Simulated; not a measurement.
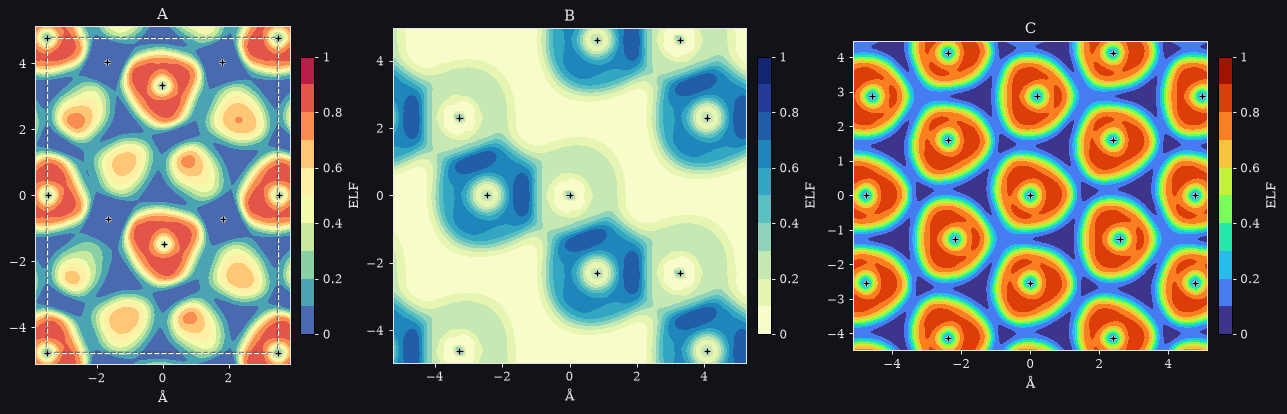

The ELF of 3 systems, each on a plane through atoms (crosses mark nuclei in the plane).

All numbers below come from an electronic-structure code, DFT PBEsol, scalar-relativistic, plane waves, PAW.

System 1: Al$_{15}$CdO$_{24}$ (cell with a defect), the (101) plane of the calculation cell. Spin-polarised.

```cif
data_structure
_symmetry_space_group_name_H-M 'P 1'
_symmetry_Int_Tables_number 1
_cell_length_a 7.0148
_cell_length_b 7.0148
_cell_length_c 7.0148
_cell_angle_alpha 85.772
_cell_angle_beta 85.772
_cell_angle_gamma 85.772
_cell_volume 342.49
loop_
_atom_site_label
_atom_site_type_symbol
_atom_site_fract_x
_atom_site_fract_y
_atom_site_fract_z
_atom_site_occupancy
Cd1 Cd 0.13397 0.13397 0.13397 1
Al1 Al 0.64769 0.64674 0.14751 1
Al2 Al 0.64674 0.14751 0.64769 1
Al3 Al 0.14751 0.64769 0.64674 1
Al4 Al 0.34968 0.34968 0.34968 1
Al5 Al 0.84676 0.84751 0.35660 1
Al6 Al 0.84751 0.35660 0.84676 1
Al7 Al 0.35660 0.84676 0.84751 1
Al8 Al 0.64861 0.64861 0.64861 1
Al9 Al 0.14937 0.14588 0.64545 1
Al10 Al 0.14588 0.64545 0.14937 1
Al11 Al 0.64545 0.14937 0.14588 1
Al12 Al 0.85245 0.85245 0.85245 1
Al13 Al 0.35436 0.35460 0.84704 1
Al14 Al 0.35460 0.84704 0.35436 1
Al15 Al 0.84704 0.35436 0.35460 1
O1 O 0.40413 0.59898 0.74859 1
O2 O 0.90504 0.09808 0.75397 1
O3 O 0.89954 0.59423 0.24950 1
O4 O 0.41594 0.09235 0.26473 1
O5 O 0.40641 0.25525 0.59223 1
O6 O 0.90227 0.74705 0.60027 1
O7 O 0.87193 0.27233 0.09508 1
O8 O 0.40466 0.75600 0.09721 1
O9 O 0.59898 0.74859 0.40413 1
O10 O 0.09235 0.26473 0.41594 1
O11 O 0.09808 0.75397 0.90504 1
O12 O 0.59423 0.24950 0.89954 1
O13 O 0.74859 0.40413 0.59898 1
O14 O 0.24950 0.89954 0.59423 1
O15 O 0.26473 0.41594 0.09235 1
O16 O 0.75397 0.90504 0.09808 1
O17 O 0.25525 0.59223 0.40641 1
O18 O 0.75600 0.09721 0.40466 1
O19 O 0.74705 0.60027 0.90227 1
O20 O 0.27233 0.09508 0.87193 1
O21 O 0.59223 0.40641 0.25525 1
O22 O 0.09508 0.87193 0.27233 1
O23 O 0.09721 0.40466 0.75600 1
O24 O 0.60027 0.90227 0.74705 1
```

System 2: GaAs, the (010) plane of the calculation cell. Space group F-43m; a structure from a database of computed crystals, not necessarily the ambient phase.

```cif
data_structure
_symmetry_space_group_name_H-M 'P 1'
_symmetry_Int_Tables_number 1
_cell_length_a 9.7997
_cell_length_b 9.7997
_cell_length_c 9.7997
_cell_angle_alpha 109.471
_cell_angle_beta 109.471
_cell_angle_gamma 109.471
_cell_volume 724.46
loop_
_atom_site_label
_atom_site_type_symbol
_atom_site_fract_x
_atom_site_fract_y
_atom_site_fract_z
_atom_site_occupancy
Ga1 Ga 0.25000 0.50000 0.25000 1
Ga2 Ga 0.50000 0.25000 0.25000 1
Ga3 Ga 0.75000 0.00000 0.25000 1
Ga4 Ga 0.75000 0.50000 0.75000 1
Ga5 Ga 0.00000 0.50000 0.50000 1
Ga6 Ga 0.25000 0.25000 0.50000 1
Ga7 Ga 0.50000 0.00000 0.50000 1
Ga8 Ga 0.75000 0.75000 0.50000 1
Ga9 Ga 0.00000 0.75000 0.25000 1
Ga10 Ga 0.50000 0.50000 0.00000 1
Ga11 Ga 0.75000 0.25000 0.00000 1
Ga12 Ga 0.00000 0.25000 0.75000 1
Ga13 Ga 0.25000 0.00000 0.75000 1
Ga14 Ga 0.50000 0.75000 0.75000 1
Ga15 Ga 0.00000 0.00000 0.00000 1
Ga16 Ga 0.25000 0.75000 0.00000 1
As1 As 0.25000 0.50000 0.00000 1
As2 As 0.50000 0.25000 0.00000 1
As3 As 0.75000 0.00000 0.00000 1
As4 As 0.75000 0.50000 0.50000 1
As5 As 0.00000 0.50000 0.25000 1
As6 As 0.25000 0.25000 0.25000 1
As7 As 0.50000 0.00000 0.25000 1
As8 As 0.75000 0.75000 0.25000 1
As9 As 0.00000 0.75000 0.00000 1
As10 As 0.50000 0.50000 0.75000 1
As11 As 0.75000 0.25000 0.75000 1
As12 As 0.00000 0.25000 0.50000 1
As13 As 0.25000 0.00000 0.50000 1
As14 As 0.50000 0.75000 0.50000 1
As15 As 0.00000 0.00000 0.75000 1
As16 As 0.25000 0.75000 0.75000 1
```

System 3: Al$_{2}$O$_{3}$, the (111) plane of the calculation cell. Space group R-3c; a structure from a database of computed crystals, not necessarily the ambient phase.

```
CELL_PARAMETERS angstrom
-4.77386 -2.75619 4.33829
4.77386 -2.75619 4.33829
0.00000 5.51238 4.33829
ATOMIC_POSITIONS crystal
Al 0.14792 0.14792 0.14792
Al 0.64792 0.64792 0.14792
Al 0.64792 0.14792 0.64792
Al 0.14792 0.64792 0.64792
Al 0.35208 0.35208 0.35208
Al 0.85208 0.85208 0.35208
Al 0.85208 0.35208 0.85208
Al 0.35208 0.85208 0.85208
Al 0.64792 0.64792 0.64792
Al 0.14792 0.14792 0.64792
Al 0.14792 0.64792 0.14792
Al 0.64792 0.14792 0.14792
Al 0.85208 0.85208 0.85208
Al 0.35208 0.35208 0.85208
Al 0.35208 0.85208 0.35208
Al 0.85208 0.35208 0.35208
O 0.40293 0.59707 0.75000
O 0.90293 0.09707 0.75000
O 0.90293 0.59707 0.25000
O 0.40293 0.09707 0.25000
O 0.40293 0.25000 0.59707
O 0.90293 0.75000 0.59707
O 0.90293 0.25000 0.09707
O 0.40293 0.75000 0.09707
O 0.59707 0.75000 0.40293
O 0.09707 0.25000 0.40293
O 0.09707 0.75000 0.90293
O 0.59707 0.25000 0.90293
O 0.75000 0.40293 0.59707
O 0.25000 0.90293 0.59707
O 0.25000 0.40293 0.09707
O 0.75000 0.90293 0.09707
O 0.25000 0.59707 0.40293
O 0.75000 0.09707 0.40293
O 0.75000 0.59707 0.90293
O 0.25000 0.09707 0.90293
O 0.59707 0.40293 0.25000
O 0.09707 0.90293 0.25000
O 0.09707 0.40293 0.75000
O 0.59707 0.90293 0.75000
```

Which map belongs to which system?

Answer. Panel A is system 1, Al$_{15}$CdO$_{24}$: the plane holds Al and O. Al–O (1.84 Å): the ELF peaks at about 0.85 in the valence shell of O, 0.7 Å from its nucleus, and is about 0.80 at the midpoint. Panel B is system 2, GaAs: the plane holds Ga and As. Ga–As (2.45 Å): the ELF peaks at about 0.80 between the atoms; a covalent bond. Panel C is system 3, Al$_{2}$O$_{3}$: the plane holds O.

Wall time of the runs: PBEsol single point (2 runs, 32 to 40 atoms), 1.6 to 10 s each; PBEsol relaxation (40 atoms), 29 s. They ran on 8 threads of Arm Neoverse V2. Launch command: `dft run input.yaml --threads 8 --pin off --max-ram 16384MiB --backend cpu --events-out ev --progress --plain --runs-dir out`. The times give a sense of scale, and aren't a controlled comparison. The hosts were shared, and the program was a development build.
